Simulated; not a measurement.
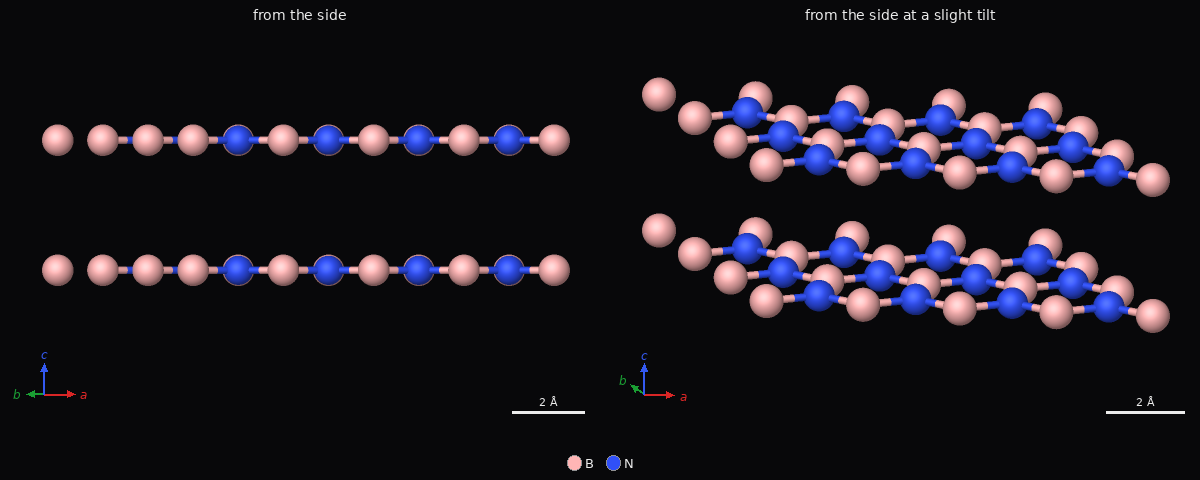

A ball-and-stick picture of a periodic sheet, seen from the side and from the side at a slight tilt. The surface normal points up in side views; the vacuum is left out. 4×3 cells are drawn in the plane, with atoms at the edges repeated.

The cell holds 2 B, 2 N.

Question: What do the upper and lower surfaces expose?

Answer: The top face ends in B and N, the bottom face in B and N. The two faces are alike.

Question: What is its extent along the surface normal?

Answer: About 3.6 Å from the lowest to the highest atom.

Question: Name the atomic layers in order from the top face down.

Answer: Two planes: BN / BN.

Question: What bonds hold it together?

Answer: Around each B lie three N in a trigonal planar arrangement at about 1.4 Å. The N atoms are each bonded to three B in a trigonal planar arrangement at about 1.4 Å. The bonds build BN layers parallel to the surface.

Its origin is a structure as deposited in the Crystallography Open Database, from which a slab or single sheet was cut. The atoms were relaxed in a fixed cell with DFT PBE+D3(BJ), scalar-relativistic, plane waves, PAW.

Cost: the PBE+D3(BJ) relaxation behind this (4 atoms in its input) needed 25 s of wall time on one thread (processor not recorded). The command was `dft run input.yaml --threads 1 --pin off --max-ram 3072MiB --backend cpu --events-out ev --progress --plain --runs-dir out`. The program was a development build.
